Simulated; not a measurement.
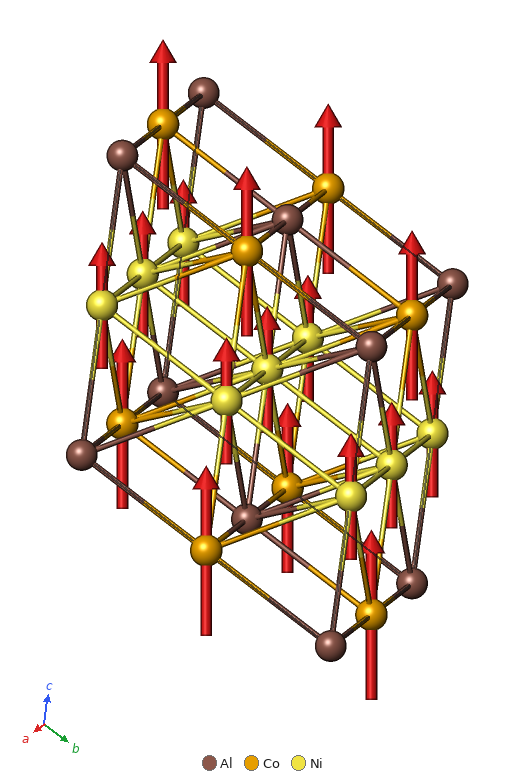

Structure drawing (ball-and-stick), viewed slightly off an axis. Lines trace the edges of the cell (the run's own, in a reduced setting). Arrows are the site magnetic moments above 0.25 μB; longer means larger, and red and blue are up and down (without spin-orbit coupling the axis itself is arbitrary).

This is the state reached for AlCoNi2. Setup: DFT PBE, scalar-relativistic, plane waves, PAW; wavefunction cutoff 420 eV, k-points about 0.15 Å⁻¹ apart, Gaussian smearing of 0.1 eV, collinear spins.

What order do the moments form, and how large are they?

Ferromagnetic (within this cell). Site moments: 2 Co +1.2 μB and 4 Ni +0.4 μB. The net spin moment of the whole cell is 3.7 μB, including what lies between the atoms and on sites without an arrow.

The model was built from a structure listed in the Materials Project, with elements exchanged, so it need not be a known form of the compound. This is the structure after a relaxation with the program, DFT PBE, scalar-relativistic, plane waves, PAW.

Time and hardware: the PBE cell relaxation behind this (8 atoms in its input) needed 6.8 min of wall time on one thread of Arm Neoverse V2, with a peak memory of 1.1 GiB. The host was shared, and the program was a development build.
